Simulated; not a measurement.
LaAl3

Space group P6_3/mmc. The cell comes from a database of computed structures, not from a measurement.

```
CELL_PARAMETERS angstrom
6.69458 0.00000 0.00000
-3.34729 5.79767 0.00000
0.00000 0.00000 4.62248
ATOMIC_POSITIONS crystal
La 0.33333 0.66667 0.25000
La 0.66667 0.33333 0.75000
Al 0.86446 0.72893 0.25000
Al 0.13554 0.86446 0.75000
Al 0.72893 0.86446 0.75000
Al 0.27107 0.13554 0.25000
Al 0.86446 0.13554 0.25000
Al 0.13554 0.27107 0.75000
```

All numbers below come from DFT PBE, scalar-relativistic, plane waves, PAW.

What will a map of ρ − Σ ρ(atoms) show?

Al–Al (2.72 Å): Δρ is +0.03 e/Å³ at the midpoint.
- Al–La (3.26 Å): Δρ is +0.009 e/Å³ at the midpoint.
- Over the whole cell, outside the masked cores, the largest gain, 0.04 e/Å³, lies 1.6 Å from an aluminium nucleus, and the largest loss lies at the edge of the masked core of Al.
- In all about 0.14 e an atom is rearranged against the free atoms.

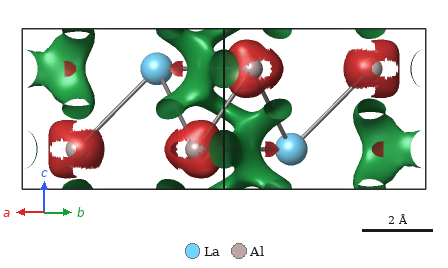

Computed deformation density: green surfaces at +0.02 and red ones at −0.02 e/Å³, in the conventional cell seen along [110] (the regions close to the nuclei are left out).

Cores are masked to 1.0 Å (La) and 0.8 Å (Al).

In a PAW calculation such maps are meaningful between the atoms, not at the nuclei.

Timing: the run behind this (8 atoms in its input) took 32 s on 2 threads of Arm Neoverse V1, with a peak memory of 0.5 GiB. The command was `dft run input.yaml --threads 2 --pin off --max-ram 4096MiB --backend cpu --events-out ev --progress --plain --runs-dir out`. The host was shared with other jobs. The program was a development build.
